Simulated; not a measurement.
Consider Al₂O₃.

Input file:

```
crystal:
  lattice:
    - [4.6289548192, 0.0, 0.0]
    - [0.0, 9.6087998593, 0.0]
    - [0.0, 0.0, 2.9954281786]
  atoms:
    - { symbol: Al, position: [0.4312138436, 0.3464592983, 0.5] }
    - { symbol: Al, position: [0.6012983974, 0.6848595459, 0.5] }
    - { symbol: Al, position: [0.9312138436, 0.1535407017, 0.0] }
    - { symbol: Al, position: [0.1012983974, 0.8151404541, 0.0] }
    - { symbol: O, position: [0.722147666, 0.2074896019, 0.5] }
    - { symbol: O, position: [-0.0338326204, -0.0219241539, 0.0] }
    - { symbol: O, position: [0.7568546348, 0.7377125063, 0.0] }
    - { symbol: O, position: [0.222147666, 0.2925103981, 0.0] }
    - { symbol: O, position: [0.2568546348, 0.7622874937, 0.5] }
    - { symbol: O, position: [0.4661673796, 0.5219241539, 0.5] }
basis:
  ecutwfc: 500
kpoints:
  mp_grid: { grid: [6, 4, 8] }
hamiltonian:
  xc: r2scan
scf:
  occupations: { method: gaussian, width: 0.05 }
output:
  forces: true
  stress: true
  eigenvalues: true
  write_density: true
  write_potential: true
  elf: true
  volumetric_format: npy
```

Run with:

```sh
dft run input.yaml --threads 2 --pin off --max-ram 5120MiB --backend cpu --events-out ev --progress --plain --runs-dir out
```

Below, planes, directions and counts refer to the conventional cell (a = 3.00 Å, b = 9.61 Å, c = 4.63 Å, α = 90.00°, β = 90.00°, γ = 90.00°).

Space group Pmn2₁; a cell that goes back to a database of computed crystals (as listed there, or changed since), not necessarily the ambient phase; not relaxed (largest force 1.8 eV/Å).

Level of theory: DFT r2SCAN, scalar-relativistic, plane waves, PAW.

Q: Predict the valence pseudo-density and electron localisation function between the atoms.

A: Al–O (1.69 Å): the density is about 0.89 e/Å³ at the midpoint; the ELF peaks at about 0.85 in the valence shell of O, 0.7 Å from its nucleus, and is about 0.80 at the midpoint.
Al–O (1.76 Å): ρ is about 0.77 e/Å³ halfway; the ELF peaks at about 0.85 in the valence shell of O, 0.6 Å from its nucleus, and is about 0.85 at the midpoint.

Q: Does the calculation make it a metal, or give it a gap?

A: It is gapped, with a Kohn–Sham gap of 3.7 eV at the computed k-points (the band edges may lie off the mesh, which would make the gap smaller).

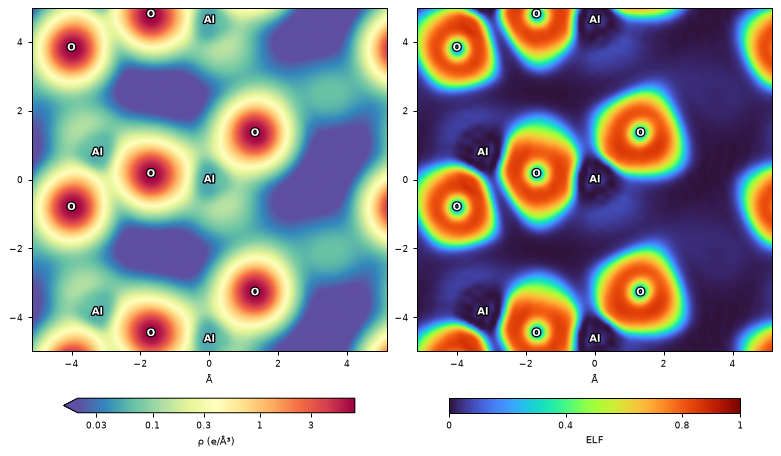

Computed valence pseudo-density and electron localisation function on the (100) plane of the conventional cell, in this order. 

The density is the valence pseudo-density of a PAW calculation; it isn't the true density close to the nuclei.

Timing: the r2SCAN single point behind this (10 atoms in its input) took 33 s on 2 threads of Intel Xeon Platinum 8488C (Sapphire Rapids), with a peak memory of 0.75 GiB. The host was shared with other jobs. The program was a development build.
